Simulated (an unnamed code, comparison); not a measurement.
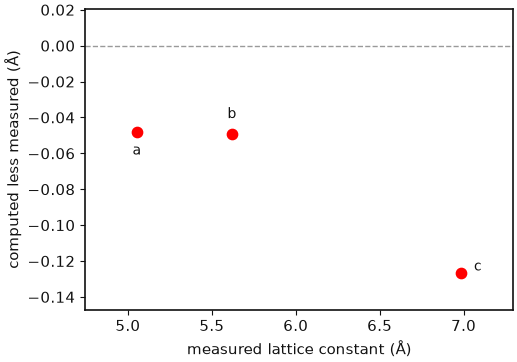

Calculation (unnamed code): density functional and related methods for the ideal system with static nuclei, beside a published experiment.

- method: PBE+D3(BJ)
- wave cutoff: 420 eV
- k mesh: 6x6x4

Figure. Comparison of calculated and measured values of the lattice constant for B (orthorhombic gamma-B28), space group Pnnm (No. 58). The deviations are plotted against the measured values.

The measurement: X-ray diffraction; powder.

The mean deviation, computed less measured, is −0.075 Å and the mean absolute deviation 0.075 Å; every computed value is too low. The largest miss is that of c: 6.861 computed against 6.987 Å measured. The values, computed (measured): a 5.007 (5.054); b 5.571 (5.620); c 6.861 (6.987).

Cost: 6 of the runs behind this (unnamed code; inputs of 28 atoms) took 8.7 s to 2 min of wall time each (median 98 s), on 8 threads of Intel Xeon at 2.5 GHz (Skylake/Cascade Lake). The hosts were shared, so the times are rough. The unnamed code was a development build.
